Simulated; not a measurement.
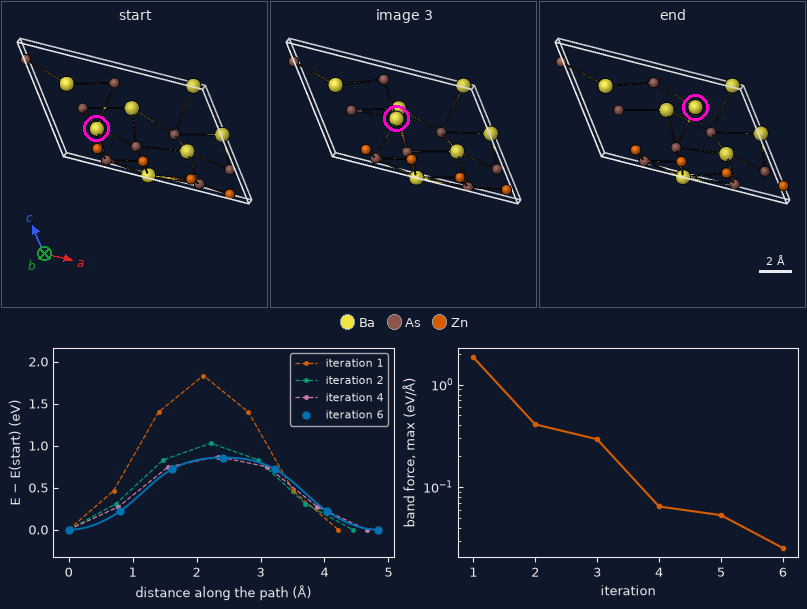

A nudged-elastic-band calculation for a defect cell of composition Ba7Zn4As8 with a Ba vacancy (19 atoms in the cell). Images are numbered from 0 (start) to 6 (end). The plot follows the band through its iterations. The picture is a ball-and-stick view of the simulation cell (origin moved), seen from a free direction. The moving atom is ringed, with any periodic copies. Bonds to atoms that aren't drawn are left out.

Computed with DFT, PAW plane waves, PBE. Set-up: plane-wave cutoff 420 eV; k-point mesh 2 × 2 × 2; cold smearing 0.15 eV; 5 movable images; climbing image; force threshold 0.05 eV/Å; iteration limit 40.

**Judge this run.**

The run is converged, with reservations. The band converged in 6 iterations. The largest component of the band force went from 1.9 to 0.025 eV/Å. The climbing image converged on the top of the path. Its curvatures weren't checked. The first iteration put the highest image at 1.84 eV. The barrier is about 0.86 eV in both directions, with image 3 at the top; the ends have the same energy.

Limits of the set-up: the k-point mesh is coarse for a cell with partly filled bands; the periodic images lie only 8.2 Å apart, so the values are limited by the cell's size.

Cost: 15 min on 4 threads of Arm Neoverse V1 (shared host), peak memory 4.5 GiB.
